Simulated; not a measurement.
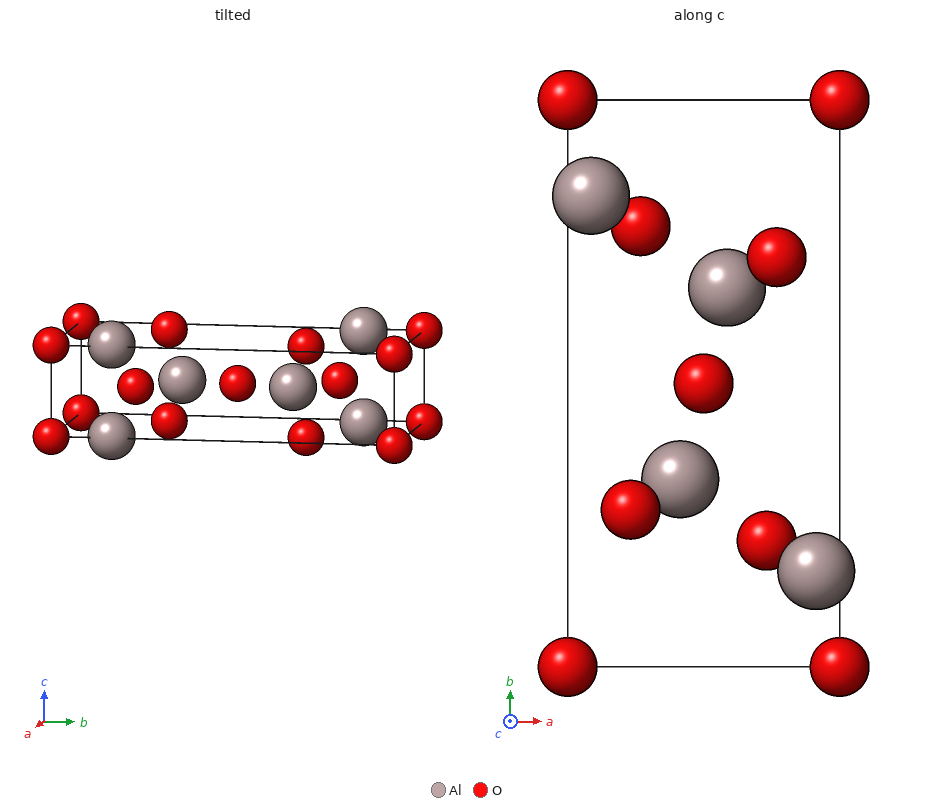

Spheres-only representation of a periodic structure, projected slightly off an axis and along the c axis. The wireframe shows the conventional unit cell.

Al₂O₃, space group Pnnm (No. 58), a = 4.96 Å, b = 10.34 Å, c = 2.74 Å, α = 90.00°, β = 90.00°, γ = 90.00°.

Computational set-up: DFT LDA, scalar-relativistic, plane waves, PAW, plane-wave cutoff 420 eV, a 6×4×8 sampling of the Brillouin zone, Gaussian smearing of 0.05 eV, no spin polarisation.

Question: Classify it as metallic or gapped, with the value.

Answer: A semiconductor at this level, with a gap of 1.70 eV on the k-mesh (the true edges may lie between mesh points, so the gap can be somewhat smaller).

Question: Under what pressure is the structure?

Answer: The computed pressure is -7.0 GPa (stretched: it would shrink). The stress isn't hydrostatic: its largest component is 30.6 GPa in size.

The initial geometry was a structure listed in the Materials Project. The cell was then strained or its atoms displaced on purpose. It was the input of a calculation with the program.

At this level of theory the run's own cell isn't at rest (stretched, at -7 GPa and forces up to 2.6 eV/Å), so its distances can differ from those at equilibrium, the more so the softer the solid.

Run time: the LDA single point behind this (10 atoms in its input) took 2.2 s of wall time on 2 threads of AMD EPYC 9R45 (Zen 5), with a peak memory of 0.55 GiB. Command: `dft run input.yaml --threads 2 --pin off --max-ram 5120MiB --backend cpu --events-out ev --progress --plain --runs-dir out`. The host was shared, and the program was a development build.
